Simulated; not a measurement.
## Single-point calculation of GaN (part 1 of 3)

GaN (slab, 12 atoms in the cell), computed with DFT, PBEsol, plane waves, PAW, spin-polarised.

The structure derives from an entry of the Crystallography Open Database. Some settings of this run were made unusual or wrong on purpose.

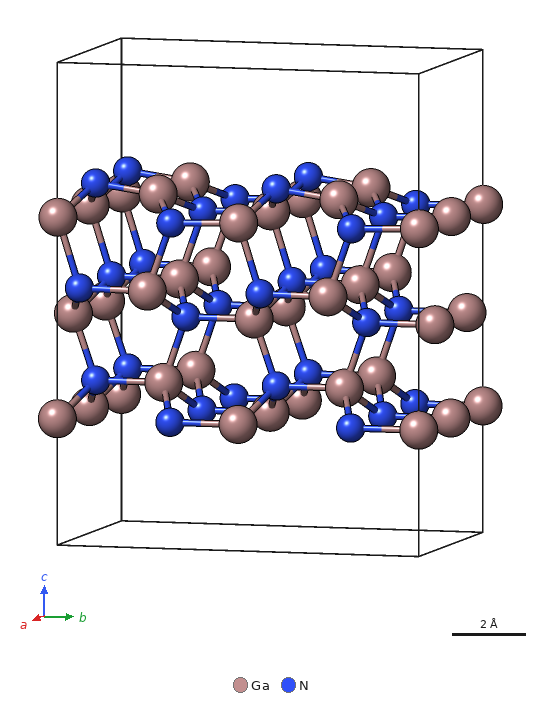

Figure 1. The structure (ball-and-stick view of the 2 × 2 repeat of the cell, with the vacuum cut short, seen slightly off an axis). An atom can appear more than once, as a periodic image. Near neighbours in the periodic cell (some may lie outside the picture): Ga has 3 N at 1.81 to 1.95 Å; N has 3 Ga at 1.81 to 1.95 Å; Ga has 4 N at 1.89 to 2.04 Å; N has 4 Ga at 1.89 to 2.04 Å.

**What the run reported**

| quantity | value |
| --- | --- |
| outcome | converged |
| electrons treated | 108 |
| free energy | −24732.9313 eV |
| Fermi energy | 0.521 eV |
| gap on the k-point mesh | 0.74 eV |
| net moment of the cell | 0.00 μB |
| integrated absolute moment | 0.00 μB |
| largest force (length of the vector) | 2.596 eV/Å |
| hardware | 2 threads of Intel Xeon @ 2.50GHz (Skylake/Cascade Lake), 32 GiB of memory available, shared host |
| wall time | 1.7 min (CPU time 3.2 min) |
| peak memory | 1.1 GiB |

**Notes**

The input was spoiled on purpose: a spin that needn't suit the system (`magnetization`). The run converged; whether the setting changed the result can't be told without a sound run beside it. The program warns: starting moments were lost or changed.

**Input file**
```yaml
crystal:
  lattice:
    - [3.1825784895, 0.0, 0.0]
    - [0.0, 5.1854260771, 0.0]
    - [0.0, 0.0, 23.4311189168]
  atoms:
    - { symbol: Ga, position: [0.0, 0.000805893, 0.362765433] }
    - { symbol: "N", position: [0.0, 0.624194107, 0.362765433] }
    - { symbol: Ga, position: [0.5, 0.500805893, 0.4019753093] }
    - { symbol: "N", position: [0.5, 0.124194107, 0.4019753093] }
    - { symbol: Ga, position: [0.5, 0.000805893, 0.4803950619] }
    - { symbol: "N", position: [0.5, 0.624194107, 0.4803950619] }
    - { symbol: Ga, position: [0.0, 0.4984750074, 0.5171938227] }
    - { symbol: "N", position: [0.0, 0.1231761895, 0.5182986887] }
    - { symbol: Ga, position: [0.0, 0.0041526098, 0.6011908868] }
    - { symbol: "N", position: [0.0, 0.6291486225, 0.5985651563] }
    - { symbol: Ga, position: [0.5, 0.4697273512, 0.6246857228] }
    - { symbol: "N", position: [0.5, 0.1235442761, 0.635273377] }
basis:
  ecutwfc: 420
kpoints:
  mp_grid: { grid: [8, 5, 1] }
hamiltonian:
  xc: pbesol
scf:
  occupations: { method: gaussian, width: 0.05 }
  max_iter: 80
output:
  forces: true
  eigenvalues: true
efield:
  axis: 3
  dipole_correction: true
  ramp_width: 0.04
magnetization:
  spin_polarized: true
  initial_magnetization: 15
```

Run as:
```bash
dft run input.yaml --threads 2 --pin off --max-ram 5120MiB --backend cpu --events-out ev --progress --plain --runs-dir out
```

**Output**
```
Engine: dft, x86_64-unknown-linux-gnu
Pseudopotentials: kind: paw
Pseudopotential: Ga, paw, valence charge 13, recommended cutoff 420 eV (normal), Ga.paw
Pseudopotential: N, paw, valence charge 5, recommended cutoff 420 eV (normal), N.paw
Functional definition: PBEsol
  exchange = pbesol_x
  correlation = pbesol_c
Crystal: 12 atoms, lattice volume = 386.684 Å³
Basis set: ecut = 420 eV, 7581 PW (Γ), exchange–correlation on 48×72×320 points (8 copies of the dense FFT grid, shifted against one another)
Bands: 74, of which v1, the nominal top of the filled ones, is band 54 counted from 1 (53 counted from 0)
Symmetry: 2 space group operations
k-points: 15 of 40 (time reversal used)
Non-local potential: Ga, projectors of the file, l = 0: 2, l = 1: 2, l = 2: 3, l = 3: 1
Non-local potential: N, projectors of the file, l = 0: 2, l = 1: 2, l = 2: 1
PAW form: soft (Blöchl's): semilocal exchange-correlation on the pseudo side does not see the compensation charge
PAW frozen core: Ga, regenerated for the run's functional, and the local potential with it (the file was generated under x = pbe(κ = 0.804, μ = 0.2195149727645171), c = pbe(β = 0.06672455060314922))
PAW frozen core: N, regenerated for the run's functional, and the local potential with it (the file was generated under x = pbe(κ = 0.804, μ = 0.2195149727645171), c = pbe(β = 0.06672455060314922))
PAW one-centre angular grid: Ga, 590 points (default); XC on 64 Gauss nodes
PAW one-centre angular grid: N, 110 points (default); XC on 64 Gauss nodes
Initial density: superposition of atomic densities (neutral atoms: chi_scale 0, normalization atom)
Starting moments: Σ|m| = 15 μB on 12 of 12 sites
Initial wavefunctions: pseudopotential atomic-orbital guess
Functional: x = pbesol(κ = 0.804, μ = 0.12345679012345678), c = pbesol(β = 0.046)
```
